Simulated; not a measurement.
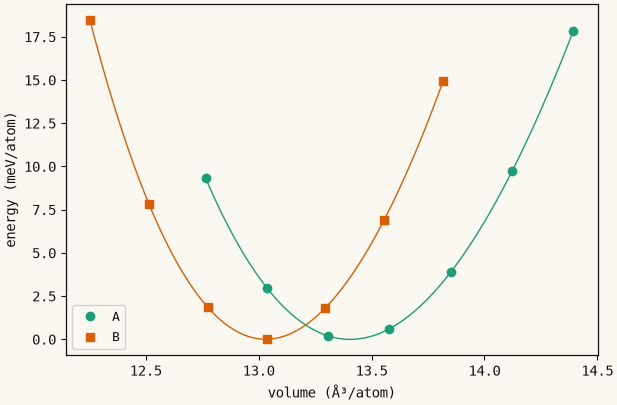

The figure compares two calculations of the energy against volume, each curve from its own zero. The first is for CaF₂, space group Fm-3m (No. 225).

The cell holds 3 atoms.

Computed with an electronic-structure code: all-electron LAPW DFT, no spin polarisation; energies at scaled volumes of the given cell, shape and fractions fixed, counted from the fit's minimum, third-order Birch-Murnaghan fit. Level: r2SCAN.

- k mesh: 8×8×8
- occupations: Fermi–Dirac
- smearing width: 0.05 eV
- potentials: all electron LAPW, scalar relativistic
- program settings: basis error eV/atom 0.002

In the second, Ca is replaced by Cd on all its sites, which gives CdF₂ in the same structure. The second calculation uses k mesh 9×9×9.

Which of A and B is the second calculation, and what did the change do?

Answer. B. The equilibrium volume falls from 13.40 to 13.03 Å³/atom (−2.8 %) and the bulk modulus rises from 89.4 to 113.0 GPa (+26 %).

V0 and the bulk modulus come from third-order Birch–Murnaghan fits.

Of two timed runs behind this (r2SCAN equation of state; inputs of 3 atoms), the shorter needed 39 s of wall time and the longer 40 s, on 2 threads of AMD EPYC 7R13 (Zen 3) or AMD EPYC 7R43 (Zen 3). The hosts were shared, so the times are rough. The program was a development build.
